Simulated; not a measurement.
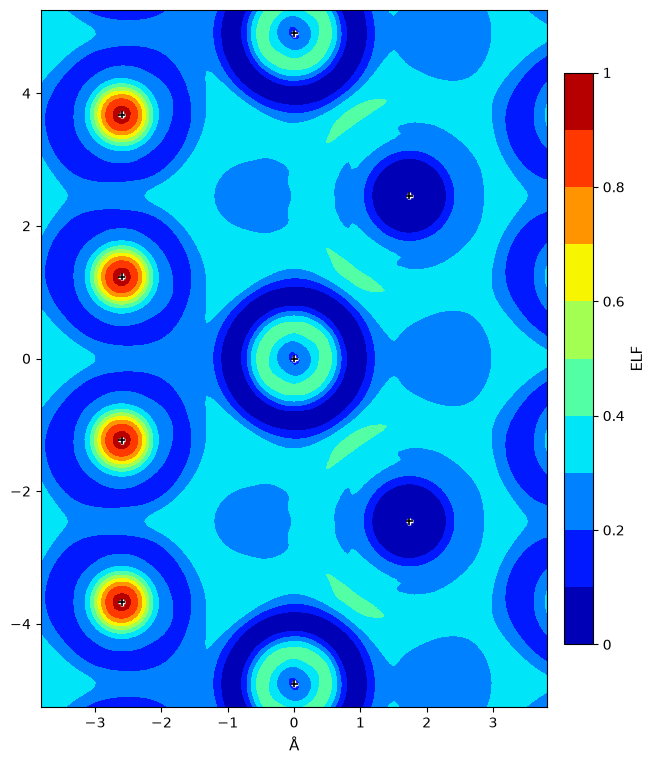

The electron localisation function on a plane through atoms (crosses mark nuclei in the plane).

Computed with an electronic-structure code, DFT PBE, scalar-relativistic, plane waves, PAW.

Candidates:
A. Sn, a = 3.37 Å, b = 3.37 Å, c = 4.48 Å, α = 90.00°, β = 90.00°, γ = 90.00°. Space group I4/mmm; changed on purpose from its base cell (volume × 0.91, shape and atoms relaxed); computed pressure about 6 GPa in this cell.
B. MgCu4Sn, a = 6.94 Å, b = 6.94 Å, c = 6.94 Å, α = 90.00°, β = 90.00°, γ = 90.00°. Space group F-43m; changed on purpose from its base cell (volume × 0.94, shape and atoms relaxed); computed pressure about 7 GPa in this cell; computed without spin polarisation.
C. FeS, a = 3.33 Å, b = 3.33 Å, c = 5.09 Å, α = 90.00°, β = 90.00°, γ = 120.00°. Space group P6₃/mmc; computed without spin polarisation.

Which candidate gave the map?

Answer. Candidate B: MgCu4Sn on the (011) plane of the conventional cell, which holds Mg, Cu and Sn. Cu–Cu (2.46 Å): the ELF is about 0.25 at the midpoint; no localised pair shows between them. Mg–Cu (2.88 Å): the ELF is about 0.30 at the midpoint.

Wall times: PBE fixed-volume relaxation, 17 s; PBE relaxation (6 atoms), 49 s; PBE single point (4 atoms), 53 s. They ran on one thread of Arm Neoverse V2. This isn't a like-for-like benchmark. The hosts were shared, so the times are rough. The program was a development build.
